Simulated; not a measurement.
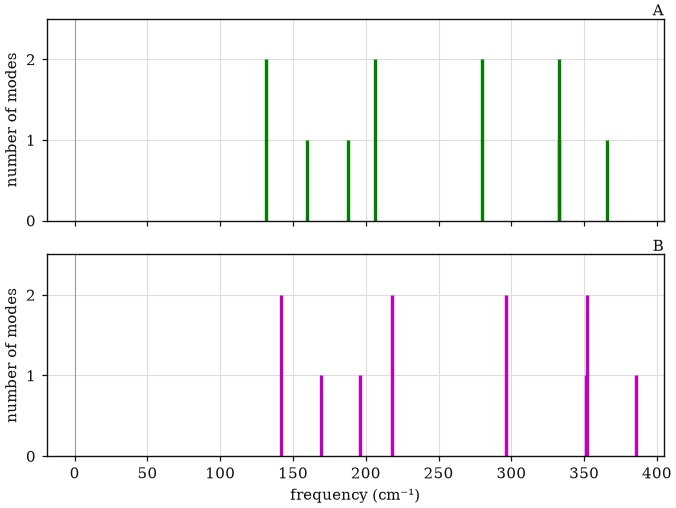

The figure compares two calculations of the zone-centre optical phonon frequencies (the three acoustic modes are left out). The first is for Al₃Cu₂, space group P-3m1 (No. 164).

The given structure:
```
CELL_PARAMETERS angstrom
4.07742 0.00000 0.00000
-2.03871 3.53115 0.00000
0.00000 0.00000 4.95770
ATOMIC_POSITIONS crystal
Al 0.00000 0.00000 0.00000
Al 0.33333 0.66667 0.35197
Al 0.66667 0.33333 0.64803
Cu 0.33333 0.66667 0.84304
Cu 0.66667 0.33333 0.15696
```

Computed with an electronic-structure code: harmonic phonon frequencies at the zone centre with atoms at rest in the given cell, without the long-range term of polar modes, the three translations left out, imaginary frequencies are negative; plane waves with PAW datasets, Γ-centred k mesh. Level: PBEsol, no spin polarisation.

| setting | value |
| --- | --- |
| wave cutoff | 420 eV |
| k mesh | 12×12×8 |
| occupations | Fermi–Dirac |
| smearing width | 0.15 eV |
| pressure | 2 GPa |
| phonon method | linear response |

In the second, the cell is compressed by 3.0 % in volume, to 13.84 Å³/atom, with shape and atoms relaxed (pressure 6 GPa against 2).

### Which of A and B is the second calculation, and what did the change do?

B. The highest mode rises from 365.8 to 385.4 cm⁻¹ (+5.4 %) and the lowest optical mode rises from 131.3 to 141.8 cm⁻¹ (+8.0 %). The shift of the highest mode amounts to a Grüneisen parameter of 1.69.

For both, limits of the calculation: metal sensitive to the k mesh.

Timing: of two timed runs behind this (PBEsol phonon), the shorter took 2.9 min of wall time and the longer 3 min, on 2 threads of Intel Xeon Platinum 8488C (Sapphire Rapids). Launch command: `dft run input.yaml --threads 2 --pin off --max-ram 6144MiB --backend cpu --events-out ev --progress --plain --runs-dir out`. The hosts were shared with other jobs. The program was a development build.
